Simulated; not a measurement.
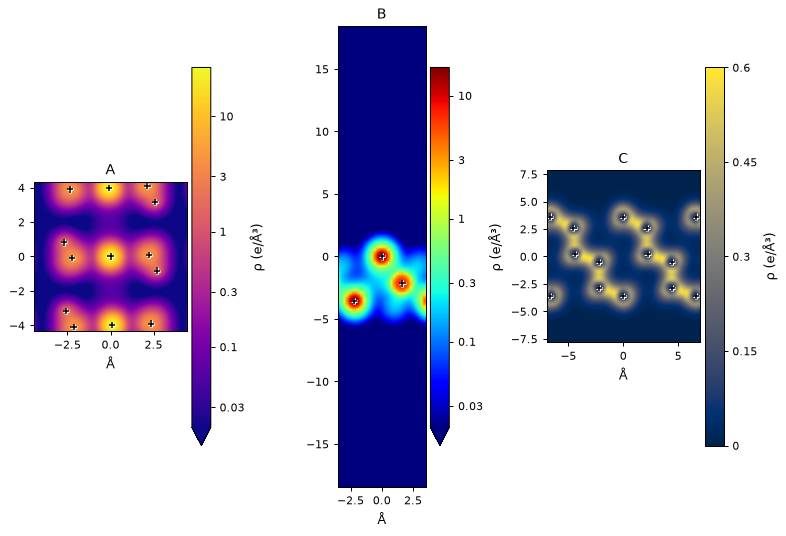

The valence pseudo-density of 3 systems, each on a plane through atoms (crosses mark nuclei in the plane).

All numbers below come from an electronic-structure code, DFT PBE+D3(BJ), scalar-relativistic, plane waves, PAW.

System 1: CdH6N2Cl2, the (010) plane of the conventional cell. Space group C2; a structure from a database of computed crystals, not necessarily the ambient phase.

System 2: Si (slab), the (110) plane of the calculation cell, a cut from vacuum to vacuum. Not relaxed (largest force component 0.8 eV/Å).

```
Si
1.0
     7.66719    0.00000    0.00000
    -3.83359    6.63998    0.00000
     0.00000    0.00000   27.48056
Si
24
Direct
  0.66667 0.33333 0.29111
  0.66667 0.83333 0.29111
  0.16667 0.33333 0.29111
  0.16667 0.83333 0.29111
  0.50000 0.50000 0.31959
  0.50000 0.00000 0.31959
  0.00000 0.50000 0.31959
  0.00000 0.00000 0.31959
  0.00000 0.50000 0.40502
  0.00000 0.00000 0.40502
  0.50000 0.50000 0.40502
  0.50000 0.00000 0.40502
  0.83280 0.66695 0.43228
  0.83349 0.16642 0.43288
  0.33372 0.66647 0.43333
  0.33329 0.16697 0.43241
  0.34326 0.65894 0.52036
  0.32392 0.17409 0.51879
  0.82403 0.67208 0.51870
  0.84257 0.15755 0.51976
  0.16728 0.82925 0.53896
  0.16415 0.33590 0.55528
  0.66710 0.83543 0.55482
  0.66795 0.32812 0.53245
```

System 3: Te2Mo, the (010) plane of the conventional cell. Space group P2₁/m; a structure from a database of computed crystals, not necessarily the ambient phase; computed without spin polarisation.

```
CELL_PARAMETERS angstrom
6.33728 0.00000 0.00533
0.00000 3.39123 0.00000
-0.05512 0.00000 36.18000
ATOMIC_POSITIONS crystal
Te 0.07731 0.75000 0.44282
Te 0.92269 0.25000 0.55718
Te 0.56800 0.25000 0.45870
Te 0.43200 0.75000 0.54130
Mo 0.81720 0.75000 0.50232
Mo 0.18280 0.25000 0.49768
```

### Match each panel to its system.

Panel A is system 1, CdH6N2Cl2: the plane holds Cd, H and N. N–H (1.02 Å): the density is about 2.9 e/Å³ at the midpoint. Panel B is system 3, Te2Mo: the plane holds Te and Mo. Te–Mo (2.71 Å): ρ at the midpoint is about 0.43 e/Å³. Panel C is system 2, Si: the plane holds Si. Si–Si (2.35 Å): ρ is about 0.57 e/Å³ halfway.

Wall-clock times: PBE+D3(BJ) single point (24 atoms), 34 s; PBE+D3(BJ) cell relaxation (2 runs, 6 to 11 atoms), 18 s to 3.4 min each. They ran on 2 threads of Arm Neoverse V1. Launch command of the longest: `dft run input.yaml --threads 2 --pin off --max-ram 5120MiB --backend cpu --events-out ev --progress --plain --runs-dir out`. Each time covers all that its run computed. The hosts were shared, and the program was a development build.
